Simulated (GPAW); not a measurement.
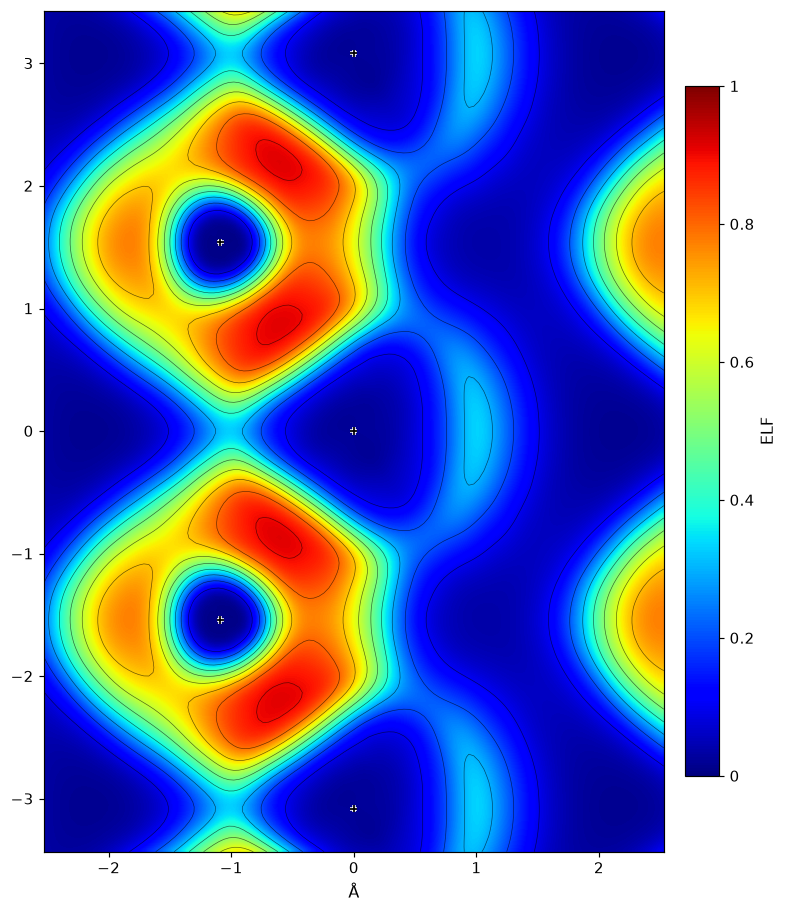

The ELF on a plane through atoms (crosses mark nuclei in the plane).

The calculation used Kohn-Sham DFT of a periodic cell, PBE, GPAW PAW data sets (gpaw-data 1.2.1) (GPAW 26.7.0).

Candidates:
A. TiNi, a = 2.99 Å, b = 2.99 Å, c = 2.99 Å, α = 90.00°, β = 90.00°, γ = 90.00°. Space group Pm-3m; a structure from a database of computed crystals, not necessarily the ambient phase; computed pressure about 4 GPa in this cell; spin-polarised.
B. SiC, a = 4.36 Å, b = 4.36 Å, c = 4.36 Å, α = 90.00°, β = 90.00°, γ = 90.00°. Space group F-43m; computed pressure about 5 GPa in this cell.
C. Ge, a = 5.15 Å, b = 5.15 Å, c = 2.79 Å, α = 90.00°, β = 90.00°, γ = 90.00°. Space group I4₁/amd; a structure from a database of computed crystals, not necessarily the ambient phase; computed pressure about 3 GPa in this cell.

Which candidate gave the map?

Answer. Candidate B: SiC on the (011) plane of the conventional cell, which holds Si and C. Si–C (1.89 Å): the ELF peaks at about 0.90 between the atoms: a covalent bond.

Timing: 3 timed runs behind this (PBE single point; inputs of 2 atoms) needed 14 to 53 s of wall time each, on one thread of Arm Neoverse N1 or Arm Neoverse V1. The hosts were shared with other jobs, which can slow a run.
